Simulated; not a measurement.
Field-gradient calculation, with input and output: Ti5Si3 (part 2 of 2)

Continued. System: Ti5Si3 (P6₃/mcm, 16 atoms in the cell). Method: DFT, PBE, plane-wave PAW, default files, scalar-relativistic, frozen cores, no spin polarisation; cutoff 420 eV, 5×5×7 k-mesh, Fermi–Dirac smearing of 0.05 eV. The structure derives from a Materials Project entry.

Geometry of the input (Å; fractional positions):
```
7.4471  0.0000  0.0000
-3.7235  6.4494  0.0000
0.0000  0.0000  5.1150
Ti 0.3333  0.6667  0.0000
Ti 0.6667  0.3333  0.5000
Ti 0.6667  0.3333  0.0000
Ti 0.3333  0.6667  0.5000
Ti 0.2503  0.0000  0.2500
Ti 0.2503  0.2503  0.7500
Ti -0.0000  0.7497  0.7500
Ti -0.0000  0.2503  0.2500
Ti 0.7497  0.7497  0.2500
Ti 0.7497  0.0000  0.7500
Si 0.6078  0.0000  0.2500
Si 0.6078  0.6078  0.7500
Si -0.0000  0.3922  0.7500
Si -0.0000  0.6078  0.2500
Si 0.3922  0.3922  0.2500
Si 0.3922  0.0000  0.7500
```

**Output, continued**
```
  k-point 2: bands = ["-43.9070", "-43.8932", "-43.8932", "-43.8881", "-43.8842", "-43.8842", "-43.3596", "-43.3593", "-43.2541", "-43.2540", "-20.2816", "-20.2723", "-20.2528", "-20.2528", "-20.2179", "-20.2179", "-20.2179", "-20.1757", "-20.1757", "-20.1634", "-20.1634", "-20.1244", "-20.0903", "-20.0903", "-20.0839", "-20.0702", "-20.0600", "-20.0600", "-19.9310", "-19.9035", "-19.6782", "-19.6782", "-19.6780", "-19.6780", "-19.5999", "-19.5999", "-19.5973", "-19.5973", "-19.2658", "-19.2648", "3.1107", "4.8087", "4.8087", "5.1554", "5.7112", "5.7112", "8.2766", "8.4170", "8.4170", "9.2842", "9.2842", "9.4795", "9.6464", "10.2546", "10.6114", "10.6114", "10.7382", "10.7382", "11.3309", "11.3309", "11.3710", "11.3843", "11.3843", "11.3988", "11.7909", "11.8365", "11.8365", "12.1155", "12.2100", "12.2100", "12.9105", "12.9185", "12.9957", "13.2868", "13.2868", "13.4043", "13.4043", "13.5771", "14.0467", "14.0467", "14.5309", "14.5309", "14.6223", "14.6223", "14.7401", "14.8272", "14.8625", "14.8625"]
  k-point 19: bands = ["-43.9003", "-43.8938", "-43.8907", "-43.8905", "-43.8873", "-43.8872", "-43.3258", "-43.3258", "-43.2882", "-43.2882", "-20.2779", "-20.2736", "-20.2408", "-20.2398", "-20.2281", "-20.2279", "-20.1953", "-20.1742", "-20.1736", "-20.1722", "-20.1705", "-20.1616", "-20.0819", "-20.0754", "-20.0723", "-20.0610", "-20.0598", "-20.0592", "-19.7211", "-19.7203", "-19.6578", "-19.6538", "-19.6518", "-19.6477", "-19.6269", "-19.6249", "-19.6239", "-19.6215", "-19.4851", "-19.4847", "4.2557", "4.4612", "4.8484", "4.8870", "5.0294", "5.2277", "8.2399", "8.5679", "8.7900", "8.9623", "9.1294", "9.4411", "10.3459", "10.5100", "10.5277", "10.5724", "10.5932", "10.7229", "11.2129", "11.2432", "11.5501", "11.5779", "11.6215", "11.7697", "12.0559", "12.1402", "12.1417", "12.3529", "12.4507", "12.6000", "12.7116", "12.8370", "13.2173", "13.2285", "13.3478", "13.4124", "13.4537", "13.6546", "13.9082", "14.0775", "14.1297", "14.1595", "14.1951", "14.2909", "14.3628", "14.4330", "14.4916", "14.5567"]
--- Löwdin populations: 16 sites ---
  site symbol       q [e]
     0     Ti     11.5837
     1     Ti     11.5837
     2     Ti     11.5837
     3     Ti     11.5837
     4     Ti     11.5107
     5     Ti     11.5107
     6     Ti     11.5107
     7     Ti     11.5107
     8     Ti     11.5107
     9     Ti     11.5107
    10     Si      4.5521
    11     Si      4.5521
    12     Si      4.5521
    13     Si      4.5521
    14     Si      4.5521
    15     Si      4.5521
  spilling = 0.008945 (of n_electrons = 144.000000)
```

**File populations.tsv**
```
# site	symbol	l	j	q
# orbitals = lowdin
# n_electrons = 144.000000
# spilling = 0.008945
0	Ti	0_3S	-	1.884639
0	Ti	0_4S	-	0.598122
0	Ti	1_3P	-	5.984786
0	Ti	2_3D	-	3.116117
1	Ti	0_3S	-	1.884639
1	Ti	0_4S	-	0.598122
1	Ti	1_3P	-	5.984786
1	Ti	2_3D	-	3.116117
2	Ti	0_3S	-	1.884639
2	Ti	0_4S	-	0.598122
2	Ti	1_3P	-	5.984786
2	Ti	2_3D	-	3.116117
3	Ti	0_3S	-	1.884639
3	Ti	0_4S	-	0.598122
3	Ti	1_3P	-	5.984786
3	Ti	2_3D	-	3.116117
4	Ti	0_3S	-	1.912540
4	Ti	0_4S	-	0.627103
4	Ti	1_3P	-	5.990782
4	Ti	2_3D	-	2.980308
5	Ti	0_3S	-	1.912540
5	Ti	0_4S	-	0.627103
5	Ti	1_3P	-	5.990782
5	Ti	2_3D	-	2.980308
6	Ti	0_3S	-	1.912540
6	Ti	0_4S	-	0.627103
6	Ti	1_3P	-	5.990782
6	Ti	2_3D	-	2.980308
7	Ti	0_3S	-	1.912540
7	Ti	0_4S	-	0.627103
7	Ti	1_3P	-	5.990782
7	Ti	2_3D	-	2.980308
8	Ti	0_3S	-	1.912540
8	Ti	0_4S	-	0.627103
8	Ti	1_3P	-	5.990782
8	Ti	2_3D	-	2.980308
9	Ti	0_3S	-	1.912540
9	Ti	0_4S	-	0.627103
9	Ti	1_3P	-	5.990782
9	Ti	2_3D	-	2.980308
10	Si	0_3S	-	1.308077
10	Si	1_3P	-	3.244058
11	Si	0_3S	-	1.308077
11	Si	1_3P	-	3.244058
12	Si	0_3S	-	1.308077
12	Si	1_3P	-	3.244058
13	Si	0_3S	-	1.308077
13	Si	1_3P	-	3.244058
14	Si	0_3S	-	1.308077
14	Si	1_3P	-	3.244058
15	Si	0_3S	-	1.308077
15	Si	1_3P	-	3.244058
```

**File rho_z.tsv**
```
# z_ang	rho[e/angstrom^3]
# format = dft-planar-average/11
# lattice	7.447075581	-0.000000000	0.000000000
# lattice	-3.723537791	6.449356637	0.000000000
# lattice	0.000000000	0.000000000	5.115021350
# sites	16
# site	22	0.000000000	4.299571092	0.000000000
# site	22	3.723537791	2.149785546	2.557510675
# site	22	3.723537791	2.149785546	0.000000000
# site	22	0.000000000	4.299571092	2.557510675
# site	22	1.864190386	-0.000000000	1.278755338
# site	22	0.932095193	1.614436232	3.836266013
# site	22	-2.791442597	4.834920405	3.836266013
# site	22	-0.932095193	1.614436232	1.278755338
# site	22	2.791442597	4.834920405	1.278755338
# site	22	5.582885195	-0.000000000	3.836266013
# site	14	4.526632507	-0.000000000	1.278755338
# site	14	2.263316253	3.920178744	3.836266013
# site	14	-1.460221537	2.529177893	3.836266013
# site	14	-2.263316253	3.920178744	1.278755338
# site	14	1.460221537	2.529177893	1.278755338
# site	14	2.920443075	-0.000000000	3.836266013
0.000000	6.027373e-1
0.142084	5.792995e-1
0.284168	5.170957e-1
0.426252	4.436478e-1
0.568336	4.078885e-1
0.710420	4.533128e-1
0.852504	5.767136e-1
0.994587	7.243921e-1
1.136671	8.346336e-1
1.278755	8.740957e-1
1.420839	8.346336e-1
1.562923	7.243921e-1
1.705007	5.767136e-1
1.847091	4.533128e-1
1.989175	4.078885e-1
2.131259	4.436478e-1
2.273343	5.170957e-1
2.415427	5.792995e-1
2.557511	6.027373e-1
2.699595	5.792995e-1
2.841679	5.170957e-1
2.983762	4.436478e-1
3.125846	4.078885e-1
3.267930	4.533128e-1
3.410014	5.767136e-1
3.552098	7.243921e-1
3.694182	8.346336e-1
3.836266	8.740957e-1
3.978350	8.346336e-1
4.120434	7.243921e-1
4.262518	5.767136e-1
4.404602	4.533128e-1
4.546686	4.078885e-1
4.688770	4.436478e-1
4.830853	5.170957e-1
4.972937	5.792995e-1
```

**File v_z.tsv**
```
# z_ang	v_es[eV]	v_tot[eV]
# format = dft-planar-average/11
# xc	pbe
# density_cutoff_ev	1680
# datasets	Ti=:simpson_from_first_knot:soft	Si=:simpson_from_first_knot:soft
# lattice	7.447075581	-0.000000000	0.000000000
# lattice	-3.723537791	6.449356637	0.000000000
# lattice	0.000000000	0.000000000	5.115021350
# sites	16
# site	22	0.000000000	4.299571092	0.000000000
# site	22	3.723537791	2.149785546	2.557510675
# site	22	3.723537791	2.149785546	0.000000000
# site	22	0.000000000	4.299571092	2.557510675
# site	22	1.864190386	-0.000000000	1.278755338
# site	22	0.932095193	1.614436232	3.836266013
# site	22	-2.791442597	4.834920405	3.836266013
# site	22	-0.932095193	1.614436232	1.278755338
# site	22	2.791442597	4.834920405	1.278755338
# site	22	5.582885195	-0.000000000	3.836266013
# site	14	4.526632507	-0.000000000	1.278755338
# site	14	2.263316253	3.920178744	3.836266013
# site	14	-1.460221537	2.529177893	3.836266013
# site	14	-2.263316253	3.920178744	1.278755338
# site	14	1.460221537	2.529177893	1.278755338
# site	14	2.920443075	-0.000000000	3.836266013
0.000000	9.441330e0	-1.157510e0
0.142084	9.305807e0	-1.272251e0
0.284168	8.864669e0	-1.696143e0
0.426252	7.983072e0	-2.687810e0
0.568336	6.568469e0	-4.336745e0
0.710420	4.808658e0	-6.468458e0
0.852504	3.074472e0	-8.710093e0
0.994587	1.605324e0	-1.066405e1
1.136671	5.896483e-1	-1.201514e1
1.278755	2.308411e-1	-1.248790e1
1.420839	5.896483e-1	-1.201514e1
1.562923	1.605324e0	-1.066405e1
1.705007	3.074472e0	-8.710093e0
1.847091	4.808658e0	-6.468458e0
1.989175	6.568469e0	-4.336745e0
2.131259	7.983072e0	-2.687810e0
2.273343	8.864669e0	-1.696143e0
2.415427	9.305807e0	-1.272251e0
2.557511	9.441330e0	-1.157510e0
2.699595	9.305807e0	-1.272251e0
2.841679	8.864669e0	-1.696143e0
2.983762	7.983072e0	-2.687810e0
3.125846	6.568469e0	-4.336745e0
3.267930	4.808658e0	-6.468458e0
3.410014	3.074472e0	-8.710093e0
3.552098	1.605324e0	-1.066405e1
3.694182	5.896483e-1	-1.201514e1
3.836266	2.308411e-1	-1.248790e1
3.978350	5.896483e-1	-1.201514e1
4.120434	1.605324e0	-1.066405e1
4.262518	3.074472e0	-8.710093e0
4.404602	4.808658e0	-6.468458e0
4.546686	6.568469e0	-4.336745e0
4.688770	7.983072e0	-2.687810e0
4.830853	8.864669e0	-1.696143e0
4.972937	9.305807e0	-1.272251e0
```

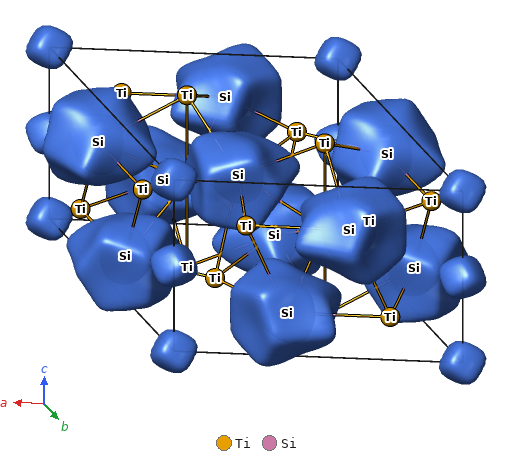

**Figure 1.** Isosurface of the electron localisation function at 0.6 (blue), seen at an oblique angle. Core shells and regions of very low density are left out. Sticks mark near contacts. The outline is the cell set on symmetry axes. Profiles from the grid: Ti–Ti (2.56 Å): the ELF is about 0.25 at the midpoint; no localised pair between them. Ti–Si (2.56 Å): the ELF is about 0.35 at the midpoint. In a PAW calculation such maps are meaningful between the atoms, not at the nuclei.

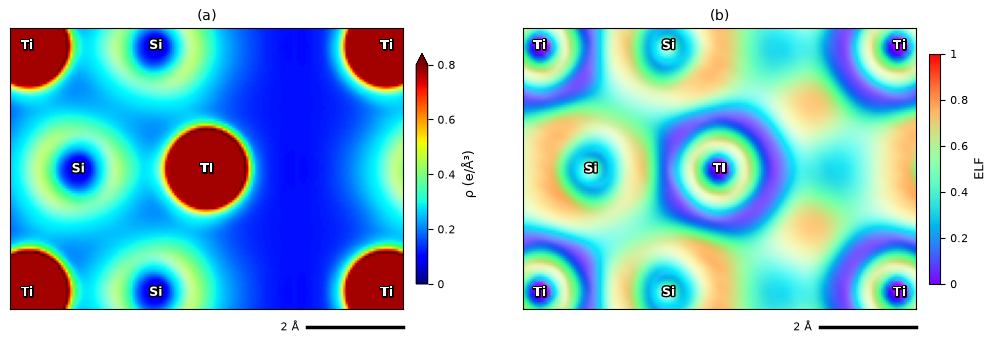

**Figure 2.** (a) valence electron density; (b) electron localisation function on the (100) plane of the conventional cell. The plane passes through Ti and Si nuclei. Ti–Si (2.77 Å): ρ is about 0.25 e/Å³ halfway; the ELF is about 0.40 at the midpoint. Away from the nuclei the density in this plane falls to 0.1 e/Å³ at its lowest.  The strong features right at Ti lie inside the PAW spheres (semicore, d or f shells) and say nothing about bonding.

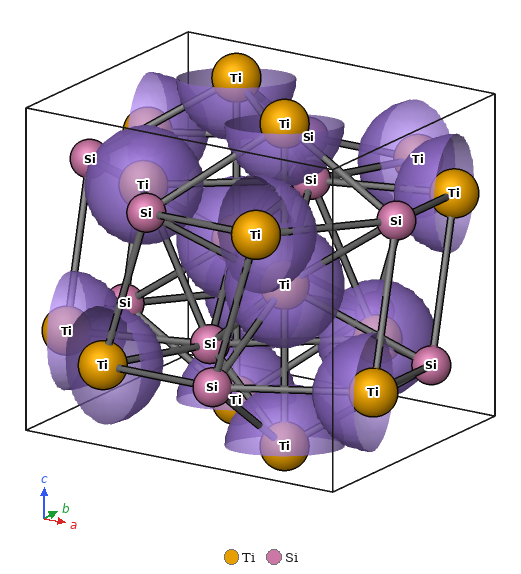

**Figure 3.** Isosurface of the valence electron density at 0.5 e/Å³ (purple), seen slightly off an axis. Sticks mark near contacts. The outline is the cell set on symmetry axes. At this value the density breaks into separate islands; it holds about 60 % of the electrons treated as valence (semicore included). It is pinched off along the Ti–Ti (2.56 Å), Ti–Si (2.56 Å), Ti–Si (2.63 Å) and Ti–Si (2.77 Å) contacts. On the grid the lowest density along these lines, outside the cores, is 0.31 e/Å³ (Ti–Ti, 2.56 Å), 0.3 e/Å³ (Ti–Si, 2.56 Å), 0.28 e/Å³ (Ti–Si, 2.63 Å) and 0.24 e/Å³ (Ti–Si, 2.77 Å).

Timing: the run behind this (16 atoms in its input) took 47 s of wall time on one thread of Intel Xeon Platinum 8259CL (Skylake/Cascade Lake), with a peak memory of 0.74 GiB. Command: `dft run input.yaml --threads 1 --pin off --max-ram 3072MiB --backend cpu --events-out ev --progress --plain --runs-dir out`. The host was shared, and the program was a development build.
